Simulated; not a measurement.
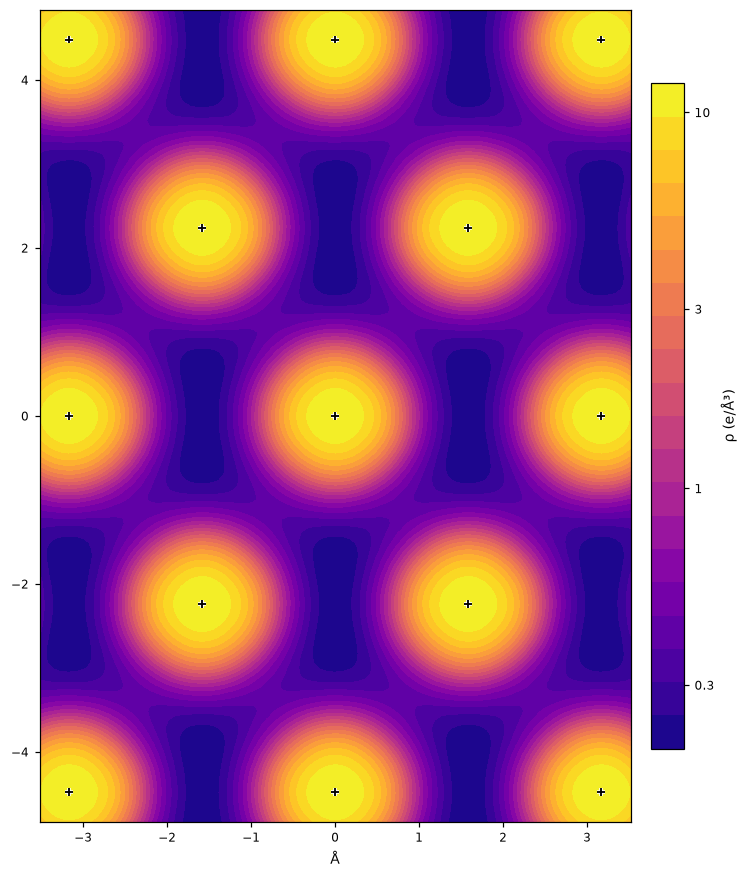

The valence pseudo-density on a plane through atoms (crosses mark nuclei in the plane).

These are results of DFT PBEsol, scalar-relativistic, plane waves, PAW, not measurements.

Candidates:
A. Au, a = 2.91 Å, b = 2.91 Å, c = 6.38 Å, α = 103.17°, β = 103.17°, γ = 90.00°. Space group I4/mmm; a cell that goes back to a database of computed crystals (as listed there, or changed since), not necessarily the ambient phase; computed without spin polarisation.
B. TaN, a = 4.38 Å, b = 4.38 Å, c = 4.38 Å, α = 90.00°, β = 90.00°, γ = 90.00°. Space group Fm-3m.
C. Pt, a = 3.17 Å, b = 3.17 Å, c = 3.17 Å, α = 90.00°, β = 90.00°, γ = 90.00°. Space group Im-3m; a cell that goes back to a database of computed crystals (as listed there, or changed since), not necessarily the ambient phase; computed pressure about −11 GPa in this cell.

Which system is this?

Answer. Candidate C: Pt on the (101̄) plane of the conventional cell, which holds Pt. Pt–Pt (2.74 Å): ρ at the midpoint is about 0.39 e/Å³.

Wall-clock times: PBEsol single point, 3 s; PBEsol cell relaxation (2 runs, 2 to 3 atoms), 16 s to 3.5 min each. They ran on one thread of various Arm Neoverse and Intel Xeon processors. This isn't a like-for-like benchmark. The hosts were shared with other jobs. The program was a development build.
